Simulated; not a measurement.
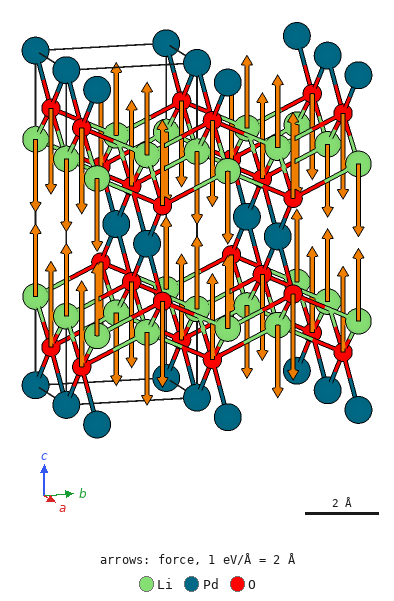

Starting geometry of a crystal of Li2PdO2 (set up in Immm) (coarse preliminary run) with the computed forces as orange arrows. The picture is a ball-and-stick view of the conventional cell (2 times the calculation's cell), repeated 2 × 2 × 1 with one cell outlined, seen slightly off an axis. Lengths and directions refer to the drawn axes.

Theory: DFT PBE, scalar-relativistic, plane waves, PAW. Set-up: plane-wave cutoff 420 eV; k-point mesh 8 × 8 × 8; occupations gaussian; smearing width 0.1 eV; no spin polarisation; cell and atoms relaxed; force threshold 0.05 eV/Å; at most 80 steps.

> What follows when this structure is relaxed?

It isn't relaxed: the largest force vector, on O atoms, is 1.21 eV/Å. The final displacements follow the starting forces only in part (cosine between the two patterns 0.78). The energy falls by 0.443 eV per cell of the calculation in 4 accepted moves (5 points after the start). Largest force component: 1.2 eV/Å at the start, 0.011 eV/Å at the end. The pressure goes from 9.03 to −0.12 GPa. The SCF was repeated once at an unchanged geometry on a basis and grid sized afresh for the cell, which shifted the energy by 4.7 meV per cell of the calculation at most. The largest moves relative to the cell, 0.33 Å, are those of Li atoms. Largest moves by element: Li 0.33 Å, O 0.07 Å. Pd stays in place. Cell: a 2.975 → 3.025 Å (+1.7 %), b 3.740 → 3.789 Å (+1.3 %), c 9.354 → 9.287 Å (−0.7 %). Volume +2.3 %. Among the contacts that change: Li–Pd 2.479 → 2.795 Å, Li–Li 2.406 → 2.603 Å, Li–O 1.875 → 2.062 Å, Li–O 2.059 → 1.948 Å. Among the angles between lasting bonds that change: O–Li–O 130.6° → 153.0°, Li–O–Li 130.6° → 153.0°, O–Li–O 105.0° → 94.4°. The space group stays Immm (No. 71).

The PBE cell relaxation behind this (5 atoms in its input) took 34 s (wall time) on one thread (processor not recorded). Launch command: `dft run input.yaml --threads 1 --pin off --max-ram 2560MiB --backend cpu --events-out ev --progress --plain --runs-dir out`. The program was a development build.
